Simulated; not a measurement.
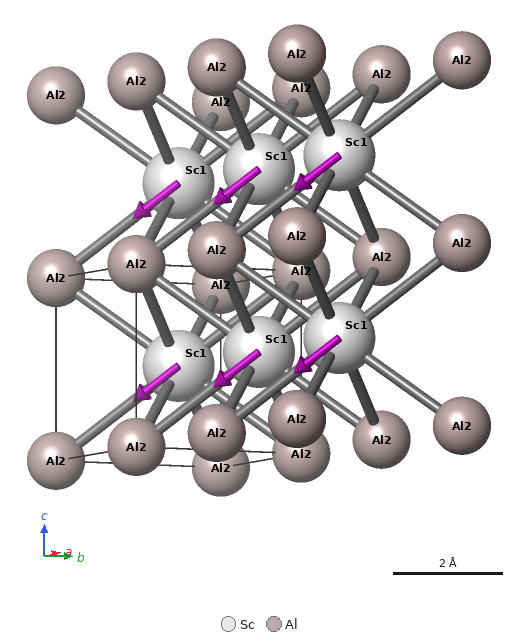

Solid ScAl (Pm-3m): the whole Sc sublattice is shifted rigidly, towards the nearest copy of atom 2 (Al) at 2.919 Å, all else fixed. The picture shows the reference cell. The purple arrows give the direction of positive displacement. A ball-and-stick model of the cell of the calculation, repeated 3 × 1 × 2 with one cell outlined, seen from a free direction.

Method: DFT PBEsol, scalar-relativistic, plane waves, PAW. Set-up: plane-wave cutoff 420 eV; k-point mesh 14 × 14 × 14; occupations gaussian; smearing width 0.15 eV; no spin polarisation. Energies (free energies at the smearing named) are counted from the cell as listed in its source, which wasn't relaxed.

Input
```yaml
crystal:
  lattice:
    - [3.37034897, 0.0, 0.0]
    - [0.0, 3.37034897, 0.0]
    - [0.0, 0.0, 3.37034897]
  atoms:
    - { symbol: Sc, position: [0.5, 0.5, 0.5] }
    - { symbol: Al, position: [0.0, 0.0, 0.0] }
basis:
  ecutwfc: 420
kpoints:
  mp_grid: { grid: [14, 14, 14] }
hamiltonian:
  xc: pbesol
scf:
  occupations: { method: gaussian, width: 0.15 }
output:
  forces: true
  stress: true
  eigenvalues: true
  write_density: true
  write_potential: true
  elf: true
  volumetric_format: npy
```

Run as
```bash
dft run input.yaml --threads 1 --pin off --max-ram 2560MiB --backend cpu --events-out ev --progress --plain --runs-dir out
```

Give the energy at each point (the displacement: −0.200, −0.150, −0.100, −0.050, 0.000, 0.025, 0.050, 0.075, 0.100, 0.125, 0.150, 0.175, 0.200 Å).

Answer.
```
displacement (Å)  E − E(ref) (meV/cell)
          −0.200                   99.3
          −0.150                   55.3
          −0.100                   24.4
          −0.050                    6.1
           0.000                    0.0
           0.025                    1.5
           0.050                    6.1
           0.075                   13.7
           0.100                   24.4
           0.125                   38.2
           0.150                   55.3
           0.175                   75.6
           0.200                   99.3
```

Points that are alike by symmetry were computed once.

The lowest computed point lies at the displacement 0.00 Å (0.0 meV/cell). A fit over the points gives a curvature at zero of about 4.9 eV/Å² per cell. The well is symmetric. At the highest point the shortest interatomic distance is 2.72 Å, against 2.92 Å in the reference. The distortion takes the space group from Pm-3m to R3m.

Cost: 9 of the runs behind this (PBEsol single point; inputs of 2 atoms) needed 8.2 to 27 s of wall time each (median 19 s), on one thread of Intel Xeon at 2.5 GHz (Skylake/Cascade Lake). The hosts were shared, so the times are rough. The program was a development build.
